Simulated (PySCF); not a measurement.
**Energy of Nb along an even scaling of the cell**

System: Nb (Im-3m, 1 atom in the cell).
Method: Kohn-Sham DFT of a periodic cell in Gaussian orbitals, PBEsol, DZVP-MOLOPT-SR/GTH-PBE, no spin polarisation (PySCF 2.14.0).

The 7 runs differ only in the geometry, by an even scaling of the cell at fixed fractional positions. The structure derives from an entry of the Crystallography Open Database.

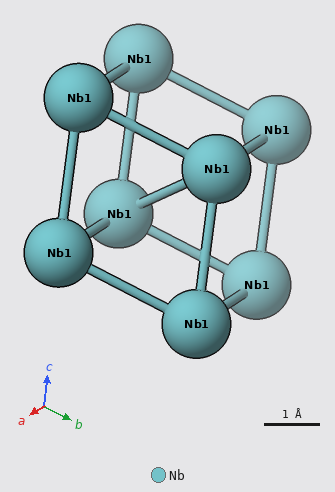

Figure 1. The structure of run 4 (ball-and-stick view of the cell of the calculation, seen slightly off an axis; atoms are numbered from 1 in the order of the input). An atom can appear more than once, as a periodic image.

### The input of run 4
```python
import json
import numpy as np
from pyscf.pbc import gto, scf, dft, df

cell = gto.Cell()
cell.basis = 'DZVP-MOLOPT-SR-GTH-q13'
cell.pseudo = 'GTH-PBE-q13'
cell.fromfile('Nb.cif')
cell.ke_cutoff = 103  # hartree
cell.exp_to_discard = 0.02
cell.precision = 1e-08
cell.space_group_symmetry = True
cell.symmorphic = False
cell.max_memory = 5880  # MB
cell.verbose = 4
cell.build()

res = {}
kpts = cell.make_kpts([4, 4, 4], space_group_symmetry=True, time_reversal_symmetry=True)
cell.space_group_symmetry = False  # the mesh holds the operations; no search on the supercells of the integral code
mf = dft.KRKS(cell, kpts, xc='pbesol')
mf = mf.multigrid_numint()
mf = mf.smearing(sigma=0.00183747, method='fermi')  # hartree
mf.conv_tol = 1e-07
mf.max_cycle = 60

mf.kernel()
res.update(converged=bool(mf.converged), e_tot=mf.e_tot, nelec=cell.nelectron, nao=cell.nao, mesh=list(map(int, cell.mesh)), a=cell.lattice_vectors().tolist(), coords=cell.atom_coords().tolist(),
           mo_energy=[np.real(x).tolist() for x in mf.mo_energy], mo_occ=[np.real(x).tolist() for x in mf.mo_occ])
res.update(e_free=mf.e_free, e_zero=mf.e_zero)
res.update(kpts=kpts.kpts_scaled_ibz.tolist(), weights=kpts.weights_ibz.tolist())
res['parts'] = {k: float(np.real(v)) for k, v in mf.scf_summary.items() if np.isscalar(v)}
json.dump(res, open('results.json', 'w'))
if not mf.converged:
    raise SystemExit('SCF not converged')

print('levels (eV)')
for i, kp in enumerate(res['kpts'][:40]):
    print('k %7.4f %7.4f %7.4f  ' % tuple(kp), ' '.join('%.3f' % (x * 27.211386) for x in res['mo_energy'][i][:12]))

mf = mf.to_khf()  # unfold to the whole mesh
kpts = mf.kpts
# Mulliken populations
dm, s = np.asarray(mf.make_rdm1()), np.asarray(mf.get_ovlp())
sites = cell.aoslice_by_atom()[:, 2:]
tot = np.einsum('kij,kji->i', dm, s).real / len(kpts)
res['mulliken'] = [cell.atom_charge(i) - tot[a0:a1].sum() for i, (a0, a1) in enumerate(sites)]
print('Mulliken charges', np.round(res['mulliken'], 5))
res['done'] = True
json.dump(res, open('results.json', 'w'))
```

### File Nb.cif of run 4
```
data_Nb
_cell_length_a 2.88204594
_cell_length_b 2.88204594
_cell_length_c 2.88204594
_cell_angle_alpha 109.47122063
_cell_angle_beta 109.47122063
_cell_angle_gamma 109.47122063
_space_group_name_H-M_alt 'P1'
_space_group_name_Hall 'P 1'
_space_group_IT_number 1
loop_
_space_group_symop_operation_xyz
'x,y,z'
loop_
_atom_site_label
_atom_site_type_symbol
_atom_site_symmetry_multiplicity
_atom_site_Wyckoff_symbol
_atom_site_fract_x
_atom_site_fract_y
_atom_site_fract_z
_atom_site_occupancy
Nb1 Nb 1 a 0.0000000000 0.0000000000 0.0000000000 1
```

Command:
```bash
OMP_NUM_THREADS=4 python -u run.py > log
```

Lattice vectors (Å) and fractional positions of run 4:
```
  -1.663950    1.663950    1.663950
   1.663950   -1.663950    1.663950
   1.663950    1.663950   -1.663950
Nb  0.000000  0.000000  0.000000
```

Run 2 has the same physical settings and fractional positions; its lattice vectors (Å) are:
```
  -1.641461    1.641461    1.641461
   1.641461   -1.641461    1.641461
   1.641461    1.641461   -1.641461
```

### Results, with one run withheld

```tsv
run	volume per atom (Å³)	free energy per atom, from the lowest run given (meV)
1	17.322	14.79
2	17.691	?
3	18.060	0.00
4	18.428	6.93
5	18.797	22.15
6	19.165	44.83
7	19.534	74.21
```

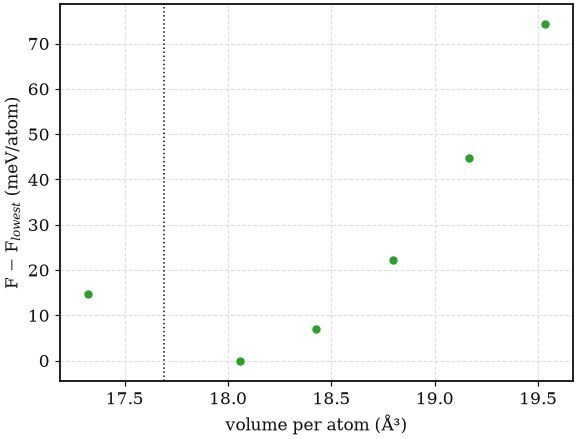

Figure 2. Free energy per atom of the runs given; the dotted line marks run 2.

Estimate the energy of run 2 from the others.

A cubic polynomial in V^(−2/3) (the Birch–Murnaghan form), fitted to the 6 runs given, misses them by at most 0.02 meV per atom. With x = V^(−2/3) − 0.14282 Å⁻², it reads F = 10.257 − 7088.6 x + 1.1827e+06 x² + 7.4782e+05 x³ (meV per atom). At run 2 it gives 2.26 meV per atom, and the run itself gives 2.28. The fit has its minimum at 17.961 Å³ per atom, where V d²F/dV² gives 201 GPa: the bulk modulus at this level, since symmetry fixes the shape and the positions.

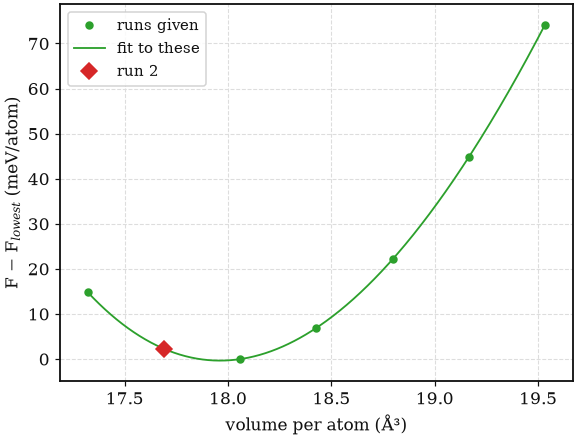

Figure 3. The fit and the withheld run.

### Output, shortened to warnings, some set-up lines, iterations and results (run 2)
```
k-points in IBZ                         weights
[...]
cycle= 1 E= -57.0159335296314  delta_E= 0.424  |g|= 0.588  |ddm|= 8.61
cycle= 2 E= -57.0255531587713  delta_E= -0.00962  |g|= 0.405  |ddm|= 4.39
cycle= 3 E= -57.0357834394426  delta_E= -0.0102  |g|= 0.00478  |ddm|= 1.75
cycle= 4 E= -57.0357843026711  delta_E= -8.63e-07  |g|= 1.99e-06  |ddm|= 0.0205
cycle= 5 E= -57.0357843018652  delta_E= 8.06e-10  |g|= 4.57e-07  |ddm|= 1.47e-05
    sigma = 0.00183747  Optimized mu = 0.671771930845  entropy = 0.27804960003
nelec by numeric integration = 13.000000000347361
    Total E(T) = -57.0357843020023  Free energy = -57.0362952098009  E0 = -57.0360397559016
Extra cycle  E= -57.0357843020023  delta_E= -1.37e-10  |g|= 3.43e-07  |ddm|= 3.29e-06
converged SCF energy = -57.0357843020023
levels (eV)
k  0.0000  0.0000  0.0000   -37.532 -11.664 -11.664 -11.664 12.369 18.699 18.699 18.699 21.780 21.780 35.855 35.855
k  0.5000  0.5000 -0.0000   -37.275 -13.110 -12.120 -11.678 14.528 16.620 20.813 21.774 22.466 24.937 30.772 32.586
k  0.5000  0.5000  0.5000   -37.094 -12.653 -12.653 -12.653 14.485 14.485 24.154 24.154 24.154 28.444 28.444 28.444
k  0.7500  0.2500 -0.0000   -37.405 -12.415 -11.896 -11.670 14.328 17.529 18.261 21.105 21.214 21.912 35.854 36.476
k  0.7500  0.5000  0.5000   -37.185 -12.886 -12.393 -12.180 15.512 16.510 19.199 20.169 24.531 26.818 29.948 33.499
k  0.7500  0.7500  0.2500   -37.296 -12.444 -12.150 -12.150 15.858 17.224 19.350 19.350 20.921 23.235 37.905 38.253
k  0.7500  0.7500  0.5000   -37.275 -12.848 -12.277 -11.817 15.854 16.920 18.018 21.377 22.560 26.029 31.520 33.320
k  0.7500  0.7500  0.7500   -37.255 -12.401 -12.401 -12.401 17.234 17.234 17.234 22.578 22.578 29.000 31.040 31.040
Mulliken charges [-0.]
```

Notes: Points of doubt noted for this run: coarse mesh. The k-point mesh may be coarse for a cell of this size, so the results may not be converged.

Cost: 7 timed runs behind this needed 32 to 36 s of wall time each (median 33 s), on 4 threads of AMD EPYC 7R43 (Zen 3). The hosts were shared with other jobs.
